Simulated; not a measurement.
Given this structure:

```xyz
5
Lattice="2.7761 0.0000 0.0000 -1.3880 2.4042 0.0000 0.0000 0.0000 6.9687" Properties=species:S:1:pos:R:3 pbc="T T T"
Al    0.0000    0.0000    5.4213
Al    0.0000    0.0000    1.5474
O     0.0000    1.6028    4.8743
O     1.3880    0.8014    2.0944
O     0.0000    0.0000    0.0000
```

Interpret the file: composition, symmetry and coordination.

The formula is Al₂O₃. Symmetry: P-3m1 (No. 164), primitive hexagonal lattice. There are 5 atoms in the cell: 2 Al, 3 O. Each Al has four O in a distorted tetrahedral arrangement at 1.55 to 1.69 Å. O takes two kinds of site: 2d with three Al in a trigonal pyramidal arrangement at 1.69 Å; 1a with two Al in a linear arrangement at 1.55 Å. The contacts within bonding distance build Al2O3 layers parallel to (001).

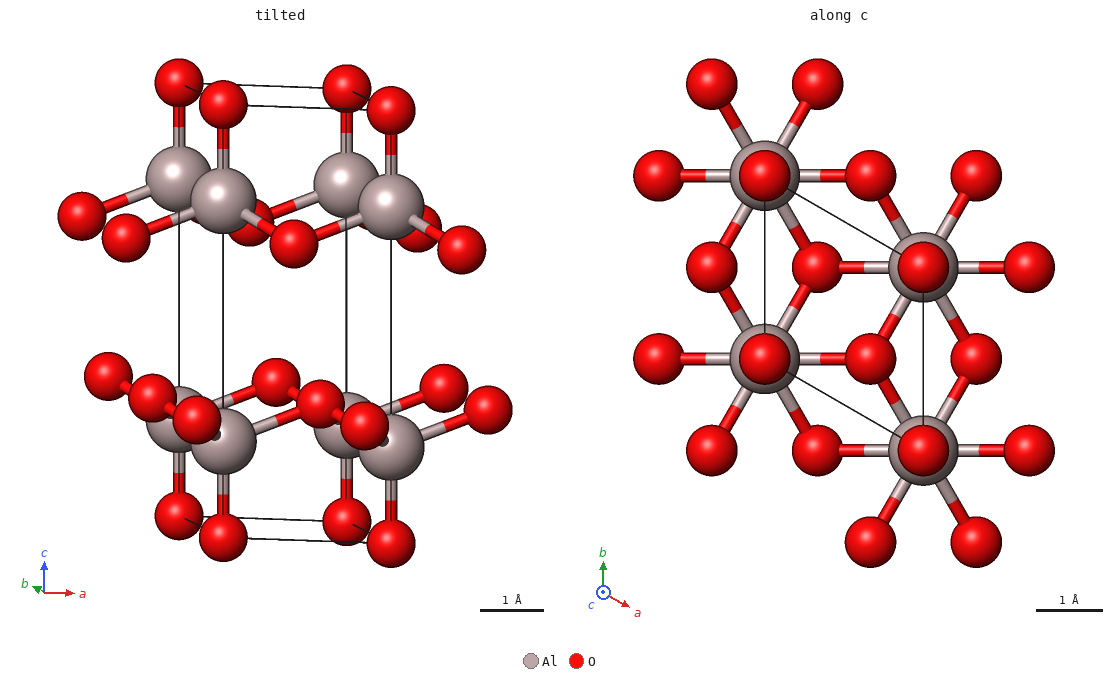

Crystal structure, ball-and-stick style, seen slightly off an axis and along the c axis. The frame is the conventional unit cell; atoms at its boundary are shown with their periodic copies. A few atoms beyond the faces are included.

The structure was taken from a structure listed in the Materials Project. The cell was then strained or its atoms displaced on purpose. The program was used for an electronic-structure calculation on it.

At this level of theory the cell isn't at rest (compressed, at 53 GPa and forces up to 2.8 eV/Å), so its distances can differ from those at equilibrium, the more so the softer the solid.

Timing: the LDA single point behind this (5 atoms in its input) took 7.8 s of wall time on one thread of Intel Xeon at 2.5 GHz (Skylake/Cascade Lake), with a peak memory of 0.34 GiB. The command was `dft run input.yaml --threads 1 --pin off --max-ram 2560MiB --backend cpu --events-out ev --progress --plain --runs-dir out`. The host was shared, and the program was a development build.
